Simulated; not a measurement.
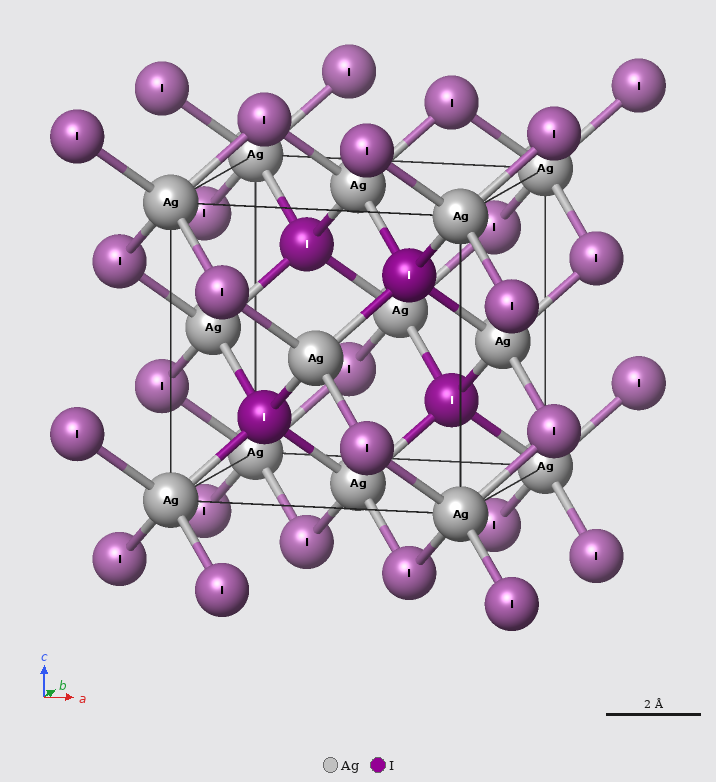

Fig. 1: The input geometry (ball-and-stick view of the cell 4 times as large as that of the calculation, set on its symmetry axes, seen slightly off an axis; neighbours outside the cell are drawn fainter). An atom can appear more than once, as a periodic image.

# Single-point calculation of AgI

System: AgI (2 atoms in the cell).
Method: DFT, RPBE, plane waves, PAW, no spin polarisation.

The structure derives from an entry of the Crystallography Open Database.

The program's output:
```
Ag, I: output.efg is read without spin–orbit coupling, which moves field gradients at and beside such atoms by some per cent and up to a factor of two; PAW files take it under magnetization.noncollinear and magnetization.spin_orbit
Engine: dft, aarch64-unknown-linux-gnu
Pseudopotentials: kind: paw
Pseudopotential: Ag, paw, valence charge 19, recommended cutoff 420 eV (normal), Ag.paw
Pseudopotential: I, paw, valence charge 17, recommended cutoff 420 eV (normal), I.paw
Functional definition: RPBE
  parameter kappa = 0.804
  parameter beta = 0.06672455060314922
  exchange = rpbe_x(kappa = kappa, mu = beta*pi^2/3)
  correlation = pbe_c(beta = beta)
Crystal: 2 atoms, lattice volume = 67.804 Å³
Basis set: ecut = 420 eV, 1363 PW (Γ), exchange–correlation on 64×64×64 points (8 copies of the dense FFT grid, shifted against one another)
Bands: 22, of which v1, the nominal top of the filled ones, is band 18 counted from 1 (17 counted from 0)
Symmetry: 24 space group operations
Space group: F-43m (ITA 216), of the structure as read, at distance tolerance 4.1e-5 Å
k-points: 20 of 343 (time reversal used)
Non-local potential: Ag, projectors of the file, l = 0: 3, l = 1: 2, l = 2: 2, l = 3: 1
Non-local potential: I, projectors of the file, l = 0: 2, l = 1: 2, l = 2: 2, l = 3: 2
PAW form: soft (Blöchl's): semilocal exchange-correlation on the pseudo side does not see the compensation charge
PAW frozen core: Ag, regenerated for the run's functional, and the local potential with it (the file was generated under x = pbe(κ = 0.804, μ = 0.2195149727645171), c = pbe(β = 0.06672455060314922))
PAW frozen core: I, regenerated for the run's functional, and the local potential with it (the file was generated under x = pbe(κ = 0.804, μ = 0.2195149727645171), c = pbe(β = 0.06672455060314922))
PAW one-centre angular grid: Ag, 590 points (default); XC on 64 Gauss nodes
PAW one-centre angular grid: I, 590 points (default); XC on 64 Gauss nodes
Initial density: superposition of atomic densities (neutral atoms: chi_scale 0, normalization atom), corrected by the library's trained network
Initial wavefunctions: pseudopotential atomic-orbital guess
Functional: x = rpbe, c = pbe(β = 0.06672455060314922)
SCF iter   1: F=—  HF=-15121.143687 eV  |F-HF|=—  |Δ(HF+E_count)|=         —  Δρ=3.11e-3  dr2=7.06e-3  ethr=1.77e-3  ⟨swp⟩=6.7  Hψ=2222  notcnv=0
preconditioner: auto → none  [insulator: Δε(μ)=1.558 eV  Ē_g=9.832 eV  σ=0.010 eV  W_gap=1.00  n_scr=14 (ndim 8)  ℏωp=19.1 eV  f_vac=0.216  D(μ)=0.00/eV (n_scr^D=0)  ε∞_Penn≈4.8]
SCF iter   2: F=—  HF=-15121.143059 eV  |F-HF|=—  |Δ(HF+E_count)|=   6.28e-4  Δρ=2.04e-3  dr2=2.24e-3  ethr=1.96e-5  ⟨swp⟩=3.0  Hψ=1103  notcnv=0
SCF iter   3: F=—  HF=-15121.142461 eV  |F-HF|=—  |Δ(HF+E_count)|=   5.98e-4  Δρ=4.81e-4  dr2=8.16e-5  ethr=6.22e-6  ⟨swp⟩=2.2  Hψ=689  notcnv=0
SCF iter   4: F=—  HF=-15121.142533 eV  |F-HF|=—  |Δ(HF+E_count)|=   7.17e-5  Δρ=1.31e-4  dr2=8.24e-6  ethr=2.27e-7  ⟨swp⟩=2.0  Hψ=820  notcnv=0
SCF iter   5: F=—  HF=-15121.142543 eV  |F-HF|=—  |Δ(HF+E_count)|=   1.01e-5  Δρ=2.93e-5  dr2=3.27e-7  ethr=2.29e-8  ⟨swp⟩=2.0  Hψ=654  notcnv=0
SCF iter   6: F=-15121.142543 eV  HF=-15121.142543 eV  |F-HF|=1.84e-9  |Δ(HF+E_count)|=   3.54e-7  Δρ=4.49e-6  dr2=1.28e-8  ethr=2.78e-10  ⟨swp⟩=11.0  Hψ=3262  notcnv=0
SCF 1 converged in 6 iterations: F = -15121.142543 eV  dr2 = 1.28e-8
  greatest PAW one-centre occupation: 1.000 electrons in one spin orbital (limit 2), on the Ag atom at site 0 (counted from 0), in its partial waves of l = 0
```

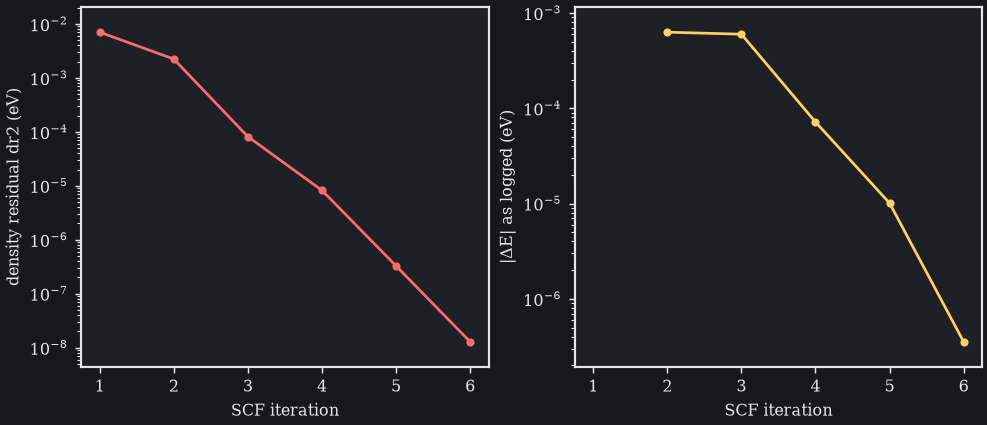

Fig. 2: Convergence of the self-consistent field: density residual dr2 and size of the energy change against the SCF iteration. The residual falls at every step.

```
NSCF: frozen V_eff on 36 k-points
SCF converged after 6 iterations
Free energy (F): -15121.142543 eV
Harris-Foulkes:  -15121.142543 eV  (|F-HF|=1.84e-9)
Internal energy: -15121.142543 eV  (E = F + TS)
E sigma→0 (E₀):  -15121.142543 eV
Fermi energy:    7.851554 eV
--- Per-component energies (eV) ---
  E_band       = -770.699562
  E_kinetic    = 717.551806
  E_local      = -5489.332524  (includes V_loc(G=0)·N_el)
  E_nonlocal   = -9.834539
  E_hartree    = 2602.167106
  E_xc         = -312.493503
  E_vxc        = -361.962133  (∫ρ·V_xc dr)
  E_paw        = -8738.020631  (= ΣΔE_a)
  E_vpaw       = -831.459871  (= ΣTr[D̂ρ^β])
  E_aug_tail   = 0.000281  (compensation charges beyond the density's cutoff)
  E_ewald      = -3891.008651
  E_core_change = -0.171889  (= ΣΔE_core)
  E_smearing   = -0.000000  (= −TS)
  E_closure    = -0.000000  (closes the sum)
  Σ components = -15121.142543   (vs F -15121.142543, Δ=0.00e0)
--- Forces (eV/Å), atoms counted from 1 ---
  atom   1  Ag    -0.00000000    -0.00000000     0.00000000
  atom   2  I      0.00000000    -0.00000000     0.00000000
  max |Σ_I F_I| component: 1.29e-17 eV/Å
--- Stress (GPa, compression-positive) ---
        4.125647      -0.000000       0.000000
       -0.000000       4.125647       0.000000
       -0.000000       0.000000       4.125647
  P = ⅓ Tr σ = 4.1256 GPa (41.256 kbar)
--- PAW observables at the nuclei: V_zz in 10²¹ V/m², potentials from the cell's mean, atoms counted from 1 ---
  atom   1  Ag V_zz =    -0.000000   η = 0.0000   by run symmetry: forbidden
            electrostatic potential = -7474.149993 V   contact ρ = 948861.535669 e/Å³
  atom   2  I  V_zz =    -0.000000   η = 0.0000   by run symmetry: forbidden
            electrostatic potential = -8887.782778 V   contact ρ = 1604751.462332 e/Å³
--- Band table (eV; the first three rows and the last of 20) ---
  k-point 0: bands = ["-83.4921", "-47.0139", "-47.0139", "-47.0139", "-37.7643", "-37.7643", "-37.7643", "-37.7609", "-37.7609", "-5.7474", "2.8134", "2.8134", "2.8134", "3.9851", "3.9851", "7.0786", "7.0786", "7.0786", "8.6135", "12.9102", "12.9102", "12.9102"]
  k-point 1: bands = ["-83.4921", "-47.0139", "-47.0139", "-47.0139", "-37.7644", "-37.7643", "-37.7643", "-37.7609", "-37.7609", "-5.6942", "2.7900", "2.8486", "2.8486", "3.9810", "3.9810", "6.2654", "6.9363", "6.9363", "9.3211", "12.7144", "13.1289", "13.1289"]
  k-point 2: bands = ["-83.4921", "-47.0140", "-47.0139", "-47.0139", "-37.7645", "-37.7643", "-37.7643", "-37.7609", "-37.7609", "-5.5706", "2.7880", "2.9247", "2.9247", "3.9862", "3.9862", "5.1022", "6.6290", "6.6290", "9.9144", "13.1952", "13.4163", "13.4163"]
  k-point 19: bands = ["-83.4921", "-47.0140", "-47.0140", "-47.0139", "-37.7646", "-37.7644", "-37.7643", "-37.7609", "-37.7609", "-5.3606", "2.8617", "3.1176", "3.3241", "3.9220", "4.1139", "4.3251", "5.0128", "5.5763", "11.6342", "12.4616", "13.8273", "14.7418"]
```

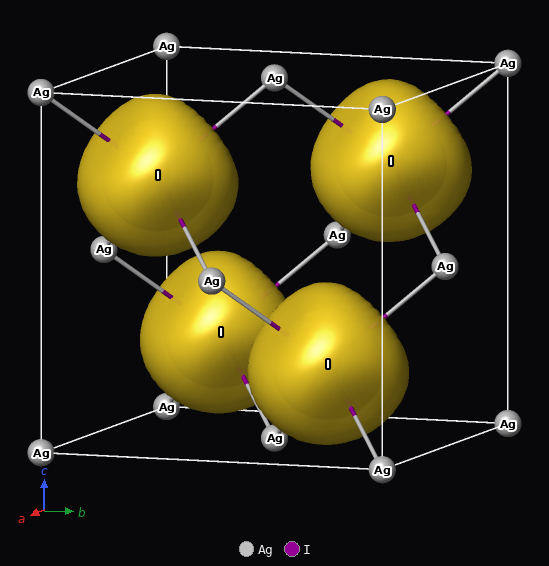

Fig. 3: Isosurface of the electron localisation function at 0.65 (yellow), seen slightly off an axis. Only the valence region is drawn (cores and ρ < 0.01 e/Å³ removed). Sticks mark near contacts. The outline is the cell set on symmetry axes. Profiles from the grid: Ag–I (2.80 Å): the ELF peaks at about 0.65 in the valence shell of I, 1.1 Å from its nucleus, and drops to about 0.15 between the two atoms. The plotted fields are those of the smooth pseudo-waves, so they aren't physical inside the PAW spheres.

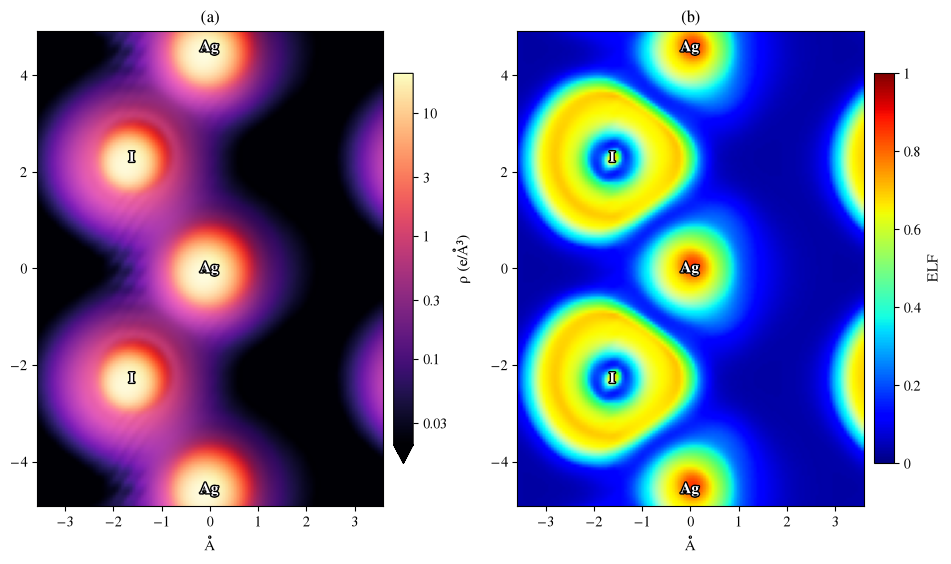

Fig. 4: (a) valence electron density; (b) ELF on the (110) plane of the conventional cell. The section cuts through Ag and I sites. Ag–I (2.80 Å): ρ is about 0.34 e/Å³ halfway; the ELF peaks at about 0.70 in the valence shell of I, 1.1 Å from its nucleus, and drops to about 0.15 between the two atoms. Away from the nuclei the density in this plane falls to 0.005 e/Å³ at its lowest. The strong features right at Ag lie inside the PAW spheres (semicore, d or f shells) and say nothing about bonding.

The run was set up as follows.

The input:
```yaml
crystal:
  lattice:
    - [0.0, 3.2365, 3.2365]
    - [3.2365, 0.0, 3.2365]
    - [3.2365, 3.2365, 0.0]
  atoms:
    - { symbol: Ag, position: [0.0, 0.0, 0.0] }
    - { symbol: I, position: [0.75, 0.75, 0.75] }
kpoints:
  mp_grid: { grid: [7, 7, 7] }
  band_path:
    path:
      - [0.0, 0.0, 0.0]
      - [-0.5, -0.5, 0.0]
      - [-0.375, -0.375, 0.25]
      - [-0.375, 0.0, 0.375]
      - [0.0, 0.0, 0.0]
      - [0.0, 0.0, 0.5]
      - [-0.5, -0.25, 0.25]
      - [-0.5, -0.5, 0.0]
    npoints: 5
scf:
  occupations: { method: fermi_dirac, width: 0.01 }
hamiltonian:
  xc: rpbe
  pseudopotentials: { kind: paw }
output:
  forces: true
  stress: true
  eigenvalues: true
  efg: { contact_densities: true }
  write_density: true
  write_potential: true
  elf: true
  volumetric_format: npy
```

Launch command:
```bash
dft run input.yaml --threads 1 --pin off --max-ram 2048MiB --backend cpu --events-out ev --progress --plain --runs-dir out
```

Key numbers:

| quantity | value |
| --- | --- |
| outcome | converged |
| space group (tolerance 0.01 Å) | F-43m (216) |
| electrons treated | 36 |
| free energy | −15121.1425 eV |
| Fermi energy | 7.852 eV |
| gap on the k-point mesh | 1.53 eV |
| pressure | 4.13 GPa |
| largest force (length of the vector) | under 0.001 eV/Å |
| hardware | 1 thread of Arm Neoverse V1, 24 GiB of memory available, shared host |
| wall time | 12 s |
| peak memory | 0.39 GiB |

Remarks:

Settings noted for this run: hamiltonian.xc = "rpbe". The program warns: the field gradients leave out spin–orbit coupling.
